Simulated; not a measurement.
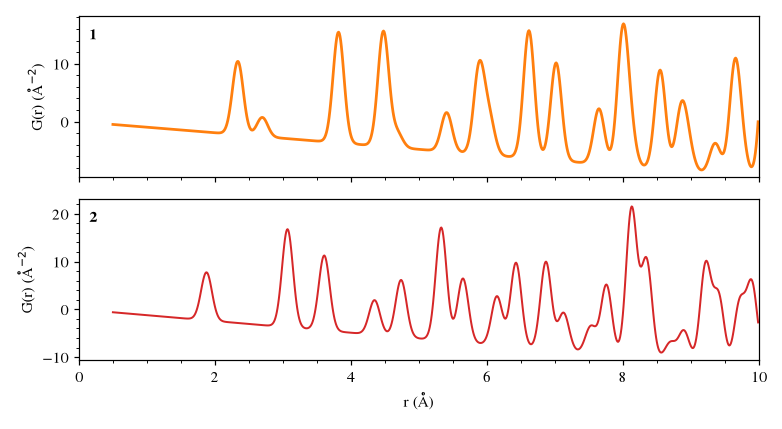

Computed neutron G(r), with each pair weighted by the product of the tabulated coherent neutron scattering lengths (natural isotope mix where the element has one) and a uniform peak width σ = 0.08 Å. There is no Q-range truncation.

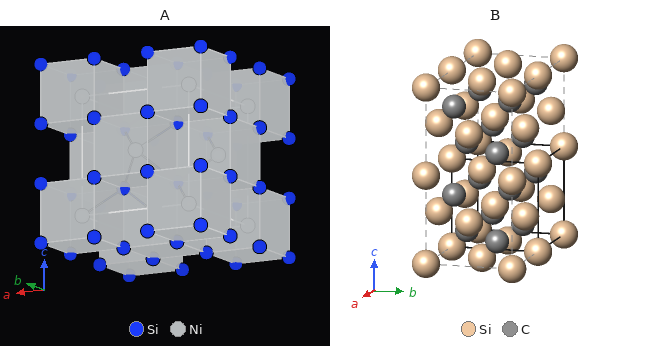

Candidate structures:

A. Si2Ni, a = 5.406 Å, b = 5.406 Å, c = 5.406 Å, α = 90.00°, β = 90.00°, γ = 90.00°, Fm-3m

B. SiC, a = 4.348 Å, b = 4.348 Å, c = 4.348 Å, α = 90.00°, β = 90.00°, γ = 90.00°, F-43m

All cells are input geometries of electronic-structure calculations (not necessarily at equilibrium).

> Match each curve to its structure.

curve 1 is A (Si2Ni, first clear peaks at 2.34 Å (Si–Ni) and 2.70 Å (Si–Si)); curve 2 is B (SiC, first clear peaks at 1.88 Å (Si–C) and 3.07 Å (C–C, Si–Si)).

Of two timed runs behind this (inputs of 2 to 6 atoms), the shorter needed 1.4 s of wall time and the longer 31 s, on 2 threads of Arm Neoverse N1 or Arm Neoverse V1. The hosts were shared with other jobs. The program was a development build.
